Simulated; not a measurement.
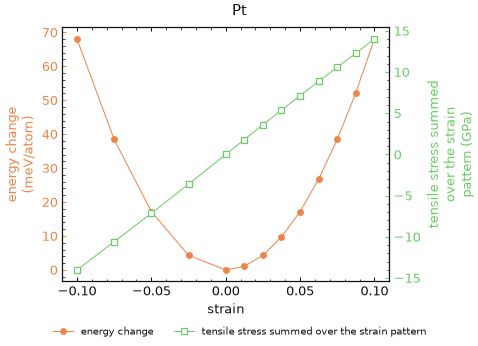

Calculation: homogeneous strain of a crystal along one Voigt pattern with engineering shear, fractional coordinates fixed, by plane-wave density functional theory with PAW datasets, free energies less that of the undisturbed cell; scalar-relativistic. Level: PBEsol, no spin polarisation.

```json
{"setting": "wave cutoff", "value": "420 eV"}
{"setting": "k mesh", "value": "22×22×22"}
{"setting": "occupations", "value": "Gaussian"}
{"setting": "smearing width", "value": "0.15 eV"}
{"setting": "k shift", "value": "(0, 0, 0) (mesh steps)"}
{"setting": "start", "value": "as given"}
{"setting": "strain pattern", "value": "(0, 0, 0, 0, 0, 1) (xx yy zz yz xz xy with engineering shear)"}
```

Starting cell:
```
CELL_PARAMETERS angstrom
-1.58422 1.58422 1.58422
1.58422 -1.58422 1.58422
1.58422 1.58422 -1.58422
ATOMIC_POSITIONS crystal
Pt 0.00000 0.00000 0.00000
```

Caption: Energy change and tensile stress summed over the strain pattern against strain for Pt, space group Im-3m (No. 229).

The points at strain −0.075, −0.025, 0.05 and 0.1 follow from computed ones by symmetry.

The energy rises on both sides of the starting structure, which is therefore the lowest of these points. The energy change is 68.02 meV/atom at strain −0.1000 and 68.02 meV/atom at 0.1000; the lowest computed point is at strain 0.0000 (0.00 meV/atom), and no other minimum shows. The tensile stress summed over the strain pattern rises from −14.0 GPa at strain −0.1000 to 14.0 GPa at 0.1000, and changes sign near 0.000. The slope of stress against strain at the start, which at zero pressure is the clamped-ion constant C66, is 144 GPa.

Caveats: reference crystal is not relaxed.

Time and hardware: 9 of the runs behind this (PBEsol single point) took 3 to 22 s of wall time each (median 17 s), on one thread of Intel Xeon Platinum 8259CL (Skylake/Cascade Lake) or Intel Xeon Platinum 8488C (Sapphire Rapids). Launch command: `dft run input.yaml --threads 1 --pin off --max-ram 2560MiB --backend cpu --events-out ev --progress --plain --runs-dir out`. The hosts were shared, and the program was a development build.
